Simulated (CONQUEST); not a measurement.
**AlCu: density-of-states run**

AlCu (Pm-3m, 2 atoms in the cell), computed with Kohn-Sham DFT of a periodic cell, SOGGA, PseudoDojo NC PBEsol, no spin polarisation (CONQUEST 1.3).

The structure derives from a Materials Project entry.

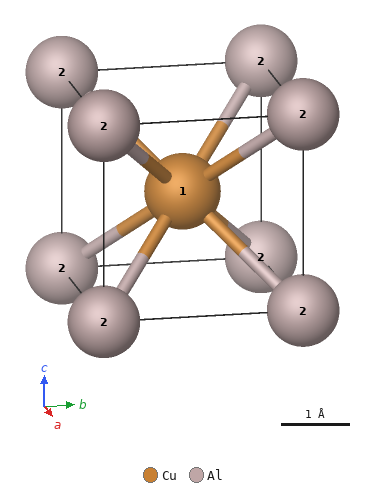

**Figure 1.** The structure (ball-and-stick view of the cell of the calculation, seen slightly off an axis; atoms are numbered from 1 in the order of the input). Near neighbours in the crystal (not all of them lie inside the picture): Cu has 8 Al at 2.60 Å; Al has 8 Cu at 2.60 Å.

## Input file
```
IO.Title AlCu
IO.Coordinates coords.dat
IO.FractionalAtomicCoords T
IO.Iprint 2
IO.Iprint_init 1
General.NumberOfSpecies 2
General.PseudopotentialType hamann
General.FunctionalType -150130
General.DifferentFunctional T
AtomMove.TypeOfRun static
AtomMove.FullStress T
Grid.GridCutoff 50
DM.SolutionMethod diagon
Diag.MPMesh T
Diag.GammaCentred T
Diag.MPMeshX 6
Diag.MPMeshY 6
Diag.MPMeshZ 6
Diag.kT 0.00734986
minE.SCTolerance 1e-6
Diag.SmearingType 1
Diag.MPOrder 2
SC.MaxIters 100
IO.AtomChargeOutput T
SC.WaveDependentMetric T
IO.writeDOS T
IO.write_proj_DOS T
IO.DumpChargeDensity T
IO.DumpTotPot T
%block ChemicalSpeciesLabel
1 63.550 Cu
2 26.980 Al
%endblock
```

Launched with:
```bash
Conquest, then PostProcessCQ with the Process lines added to Conquest_input
```

## What the program printed
```
Simulation cell dimensions:     5.6645 a0 x     5.6645 a0 x     5.6645 a0

      Atomic coordinates (a0)
         Atom         X         Y         Z  Species
            1    2.8322    2.8322    2.8322        1
            2    0.0000    0.0000    0.0000        2

         Monkhorst-Pack mesh:   6 x   6 x   6 gamma-centred
        This calculation includes non-local pseudopotentials,
         with a maximum core radius of      8.23709393

    Job title: AlCu
    Job to be run: static calculation

    Ground state search:
      Support functions represented with PAO basis
      1:1 PAO to SF mapping
      Non-spin-polarised electrons
      Solving for the K matrix using diagonalisation
      Using order  2 Methfessel-Paxton smearing

    Integration grid size:     20 x   20 x   20

    Integration grid spacing:  0.283 a0 x 0.283 a0 x 0.283 a0

    Number of species:  2
    --------------------------------------------------------
    |   #  mass (au)  Charge (e)  SF Rad (a0)  NSF  Label  |
    --------------------------------------------------------
    |   1     63.550      19.000        7.364   19  Cu     |
    |   2     26.980       3.000        8.780   13  Al     |
    --------------------------------------------------------
          SCF tolerance:                 0.00000100
          SCF iterations:               100

    LibXC version:  6. 2. 2
    Using the GGA functional Second-order generalized gradient approximation
    Using the GGA functional Perdew, Burke & Ernzerhof

           radial cut-off to be used is taken to be max PAO cut-off radius for this species:    7.031809

           greatest ang. mom. for making density from PAOs:  2

           radial cut-off to be used is taken to be max PAO cut-off radius for this species:    8.237094

           greatest ang. mom. for making density from PAOs:  2
    Minimum blocs/proc is      125. Maximum blocs/proc is      125
    set_atom_dens: In set_atomic_density, electrons :      22.000000000000
 matrix_size & matrix_size_padH =           32          32

    Screened ion int: energy:    -164.595524353143 Ha

    new_SC_potl: Starting.  Tolerance:  0.10000E-05

    PulayMixSC: Starting Pulay mixing, A_up =  0.500 A_dn =  0.500
    PulayMixSC: Spin non-polarised calculation.
    PulayMixSC: with wave dependent metric, q1 =  0.100
          Harris-Foulkes Energy            :      -191.757989292635500 Ha
          GroundState Energy (kT --> 0)    :      -191.758038503674271 Ha
          Free Energy (E-TS)               :      -191.758054907353852 Ha
          DFT Total Energy                 :      -191.313215187659324 Ha
          Total number of electrons        :        21.999999999999730
    PulayMixSC: Pulay iteration     1 residual:              0.15505E-01
          Harris-Foulkes Energy            :      -191.792305073653864 Ha
          GroundState Energy (kT --> 0)    :      -191.792354160448298 Ha
          Free Energy (E-TS)               :      -191.792370522713128 Ha
          DFT Total Energy                 :      -191.483401999596936 Ha
          Total number of electrons        :        22.000022130517767
    PulayMixSC: Pulay iteration     2 residual:              0.12309E-01
          Harris-Foulkes Energy            :      -191.678741838938720 Ha
          GroundState Energy (kT --> 0)    :      -191.678775939099523 Ha
          Free Energy (E-TS)               :      -191.678787305819782 Ha
          DFT Total Energy                 :      -191.655970452349720 Ha
          Total number of electrons        :        22.000027897095361
    PulayMixSC: Pulay iteration     3 residual:              0.32973E-02
          Harris-Foulkes Energy            :      -191.673707108574945 Ha
          GroundState Energy (kT --> 0)    :      -191.673785330779310 Ha
          Free Energy (E-TS)               :      -191.673811404847413 Ha
          DFT Total Energy                 :      -191.666354760281934 Ha
          Total number of electrons        :        22.000040288938525
    PulayMixSC: Pulay iteration     4 residual:              0.19887E-02
          Harris-Foulkes Energy            :      -191.671934414661109 Ha
          GroundState Energy (kT --> 0)    :      -191.671998914477996 Ha
          Free Energy (E-TS)               :      -191.672020414416977 Ha
          DFT Total Energy                 :      -191.671833007804054 Ha
          Total number of electrons        :        22.000047890014745
    PulayMixSC: Pulay iteration     5 residual:              0.27441E-03
          Harris-Foulkes Energy            :      -191.671907768847177 Ha
          GroundState Energy (kT --> 0)    :      -191.671972129358068 Ha
          Free Energy (E-TS)               :      -191.671993582861688 Ha
          DFT Total Energy                 :      -191.671889061806610 Ha
          Total number of electrons        :        22.000047370705754
    PulayMixSC: Pulay iteration     6 residual:              0.11073E-03
          Harris-Foulkes Energy            :      -191.671902599340370 Ha
          GroundState Energy (kT --> 0)    :      -191.671967208407750 Ha
          Free Energy (E-TS)               :      -191.671988744763553 Ha
          DFT Total Energy                 :      -191.671901369816510 Ha
          Total number of electrons        :        22.000048790398452
    PulayMixSC: Pulay iteration     7 residual:              0.26566E-04
          Harris-Foulkes Energy            :      -191.671901801138233 Ha
          GroundState Energy (kT --> 0)    :      -191.671966537160444 Ha
          Free Energy (E-TS)               :      -191.671988115834523 Ha
          DFT Total Energy                 :      -191.671901758750550 Ha
          Total number of electrons        :        22.000048675030285
    PulayMixSC: Pulay iteration     8 residual:              0.46142E-05
          Harris-Foulkes Energy            :      -191.671901629407216 Ha
          GroundState Energy (kT --> 0)    :      -191.671966412811884 Ha
          Free Energy (E-TS)               :      -191.671988007280106 Ha
          DFT Total Energy                 :      -191.671901629382376 Ha
          Total number of electrons        :        22.000047118792406
    PulayMixSC: Pulay iteration     9 residual:              0.10889E-06
    PulayMixSC: Reached SCF tolerance of  0.10889E-06 after      9 iterations
      | Number of electrons      =        22.000047
      |* band energy as 2Tr[K.H] =       -30.466016384567116 Ha
      |  screened ion-ion energy =      -164.595524353143276 Ha
      |  Ha correction           =         2.477446990099619 Ha
      |  XC correction           =         0.912190631185957 Ha
      | GS Energy with kT -> 0   =      -191.671966412811884 Ha
      | Free Energy as E-TS      =      -191.671988007280106 Ha
      |* Harris-Foulkes energy   =      -191.671901629407216 Ha
      |* DFT total energy        =      -191.671901629382376 Ha
      |  estimated accuracy      =        -0.000000000024841 Ha
    get_E_and_F: Change in energy during last step of electronic optimisation:  0.17173E-06

    BIBLIOGRAPHY: Please consider citing the following references in the conquest.bib file

    CONQUEST:         Bowler2002pt, Miyazaki2004, Nakata2020
    Basis:            Bowler2019
    DM:               Bowler:2006xr
    Pseudopotentials: Hamann2013, Bowler2019
    XC references from LibXC:
      J. P. Perdew, K. Burke, and M. Ernzerhof.,  Phys. Rev. Lett. 77, 3865 (1996)

    Warnings written to file Conquest_warnings; please check
```

## File coords.dat
```
    5.6644710661     0.0000000000     0.0000000000
    0.0000000000     5.6644710661     0.0000000000
    0.0000000000     0.0000000000     5.6644710661
2
  0.5000000000   0.5000000000   0.5000000000 1 T T T
  0.0000000000   0.0000000000   0.0000000000 2 T T T
```

## File PostProcessCQ.log
```
CONQUEST charge density conversion and STM image simulation

D. R. Bowler (UCL) and A. Nakata (NIMS)

  Creating projected density of states (pDOS); also generating DOS

  Calculating density of states (DOS)
    Reading k-points from eigenvalues file, not setting from input file
    Fermi level:     -0.17626 Ha   (=    -4.796 eV)
  Reading bands between   -0.100E+13Ha and    0.100E+13Ha
  Bands     1 to    32 were written out by CONQUEST
  DOS lower limit set by user:     -0.62630 Ha
  DOS upper limit set by user:      0.17370 Ha
  Sigma set by user:     0.002000 Ha
  Dividing DOS into   501 bins of width     0.001632 Ha
 iDOS_low is    3.9999999992000128
  DOS between      -0.634 Ha and Ef integrates to       14.000 electrons
  DOS between      -0.634 Ha and       0.182 Ha integrates to       21.682 electrons

  Calculating projected density of states (DOS)
    Resolving in l
    Producing pDOS for all atoms in cell
  Opening block file: hilbert_make_blk.dat
  Original run on        1 processors
  Results of integrating pDOS between      -0.634 and       0.182 Ha (electrons per atom).
       Atom       Total        l=0        l=1        l=2
          1      11.643      0.521      1.373      9.749
          2       2.357      0.083      1.363      0.911
  Integrated pDOS:      14.000 electrons
```

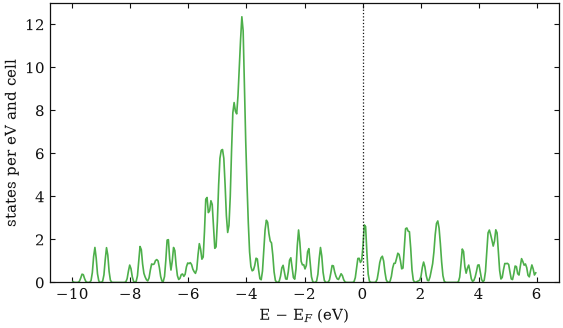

**Figure 2.** Density of states from the levels on the mesh of the run, whose fine structure reflects that mesh, with energies from the Fermi level of the run. At the top of the window the curve may fall because the computed bands end.

## Results in brief

| quantity | value |
| --- | --- |
| outcome | converged |
| space group (tolerance 0.01 Å) | Pm-3m (221) |
| electrons treated | 22 |
| free energy | −5215.6605 eV |
| Fermi energy of the self-consistent step | −4.796 eV |
| gap on the k-point mesh | none (metallic) |
| hardware | 1 thread of AMD EPYC (Zen 5), 16 GiB of memory available, shared host |
| wall time | 32 s |
| peak memory | 0.18 GiB |

## Notes

Settings chosen away from the usual ones: SC.WaveDependentMetric set to T. The settings depart from the standard set-up of this series, which can bear on the numbers. Further notes kept with the run: read_and_write: Functional in input file differs to pseudopotential but proceeding: -150130 -116133. Points of doubt noted for this run: potential of other functional.
